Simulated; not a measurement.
System: MgAl₂C₂, space group P-3m1 (No. 164).

Input file:
```
crystal:
  lattice:
    - [3.3286363973, 0.0, 0.0]
    - [-1.6643181987, 2.88268368, 0.0]
    - [0.0, 0.0, 5.6281197105]
  atoms:
    - { symbol: Mg, position: [0.0, 0.0, 0.0] }
    - { symbol: Al, position: [0.3333333333, 0.6666666667, 0.3489895599] }
    - { symbol: Al, position: [0.6666666667, 0.3333333333, 0.6510104401] }
    - { symbol: C, position: [0.3333333333, 0.6666666667, 0.7343593207] }
    - { symbol: C, position: [0.6666666667, 0.3333333333, 0.2656406793] }
basis:
  ecutwfc: 420
kpoints:
  mp_grid: { grid: [12, 12, 6] }
hamiltonian:
  xc: pbesol
scf:
  occupations: { method: fixed }
output:
  eigenvalues: true
phonons:
  method: dfpt
  dielectric: true
  rigid_motions: translations
  eigenvectors: true
```

Command:
```bash
dft run input.yaml --threads 1 --pin off --max-ram 3072MiB --backend cpu --events-out ev --progress --plain --runs-dir out
```

Computed with an electronic-structure code: infrared-active and silent optical phonons at the zone centre of an insulator with atoms at rest in the given cell, intensity summed over the level, zero macroscopic field, imaginary frequencies are negative; PAW. Level: PBEsol, no spin polarisation.

| setting | value |
| --- | --- |
| wave cutoff | 420 eV |
| k mesh | 12×12×6 |
| occupations | fixed |
| pressure | 8 GPa |

Describe the result: the infrared spectrum of the zone-centre phonons.

The strongest infrared line is at 687.2 cm⁻¹, followed by 334.2 (47 % of it), 500.5 (13 % of it) and 254.4 (10 % of it).

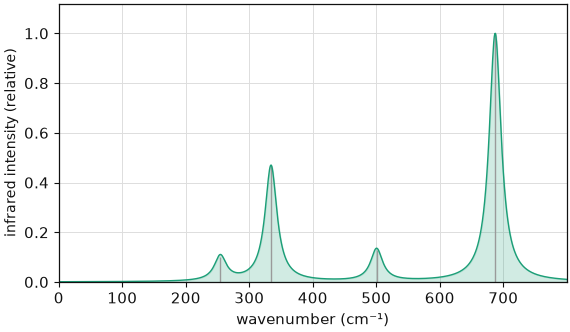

Lines are broadened by Lorentzians of 23 cm⁻¹ full width; the spectrum is scaled to its strongest line. These are zero-field (TO) frequencies; inactive modes don't show.

Timing: the PBEsol phonon run behind this needed 5.4 min (wall time) on one thread of Arm Neoverse V1, with a peak memory of 1.4 GiB. The host was shared, so the time is rough. The program was a development build.
